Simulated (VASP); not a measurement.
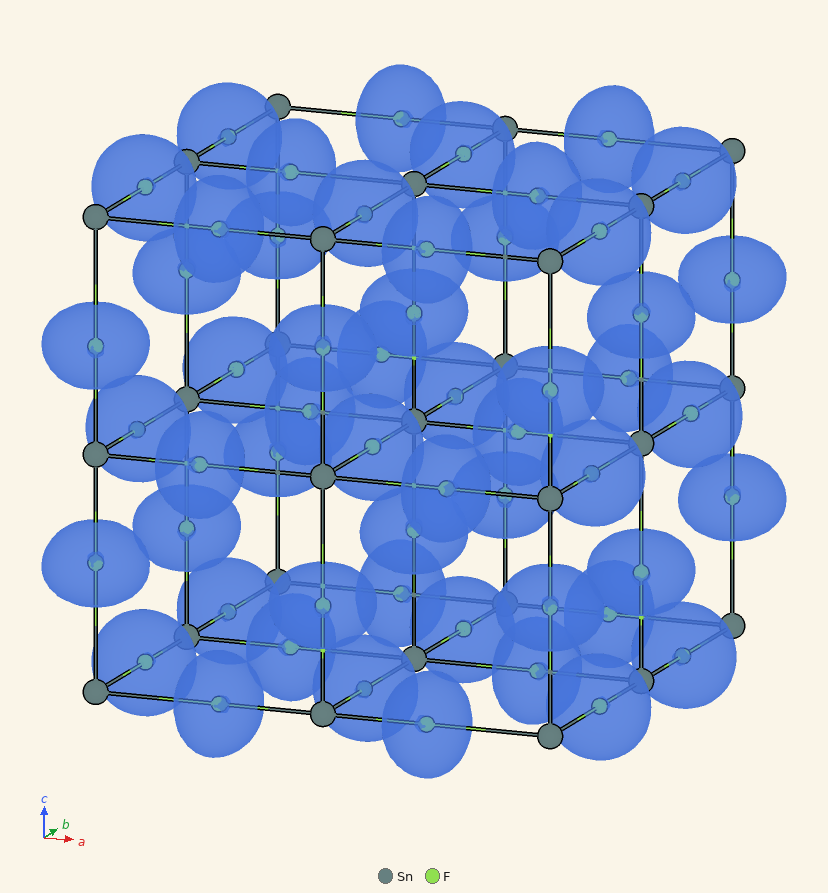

SnF₃. Isosurface of the electron localisation function at 0.6 (blue), seen slightly off an axis. Only the valence region is drawn (cores and ρ < 0.01 e/Å³ removed). Sticks mark near contacts.

Space group Fm-3m; a cell that goes back to a database of computed crystals (as listed there, or changed since), not necessarily the ambient phase.

These are results of VASP 6.6.1, Kohn-Sham DFT of a periodic cell, PBE, VASP PAW PBE potentials, recommended, not measurements.

```
Sn F
1.0
     8.80309    0.00000    0.00000
     0.00000    8.80309    0.00000
     0.00000    0.00000    8.80309
Sn F
8 24
Direct
  0.50000 0.00000 0.00000
  0.00000 0.50000 0.00000
  0.00000 0.00000 0.50000
  0.50000 0.50000 0.50000
  0.00000 0.00000 0.00000
  0.50000 0.50000 0.00000
  0.50000 0.00000 0.50000
  0.00000 0.50000 0.50000
  0.50000 0.22796 0.00000
  0.00000 0.72796 0.00000
  0.00000 0.22796 0.50000
  0.50000 0.72796 0.50000
  0.00000 0.00000 0.27204
  0.50000 0.50000 0.27204
  0.50000 0.00000 0.77204
  0.00000 0.50000 0.77204
  0.00000 0.27204 0.00000
  0.50000 0.77204 0.00000
  0.50000 0.27204 0.50000
  0.00000 0.77204 0.50000
  0.72796 0.00000 0.00000
  0.22796 0.50000 0.00000
  0.22796 0.00000 0.50000
  0.72796 0.50000 0.50000
  0.27204 0.00000 0.00000
  0.77204 0.50000 0.00000
  0.77204 0.00000 0.50000
  0.27204 0.50000 0.50000
  0.50000 0.00000 0.22796
  0.00000 0.50000 0.22796
  0.00000 0.00000 0.72796
  0.50000 0.50000 0.72796
```

> Identify the bonds, lone pairs and shells in this picture.

At this value the surface marks out 24 regions wrapped around F (the valence shell of each), counted in one cell of 32 atoms. Regions shared between cells count once.

Values along some short contacts:
Sn–F (2.01 Å): the ELF peaks at about 0.75 in the valence shell of F, 0.6 Å from its nucleus, and drops to about 0.30 between the two atoms.

> Does the calculation give a band gap?

It is gapped, with a Kohn–Sham gap of 2.8 eV at the computed k-points (the band edges may lie off the mesh, which would make the gap smaller).

Timing: the PBE single point behind this (8 atoms in its input) took 2.2 min on one MPI rank of Intel Xeon Platinum 8488C (Sapphire Rapids). Launch command: `mpirun -np 1 vasp_std > vasp.out`. The host was shared, so the time is rough.
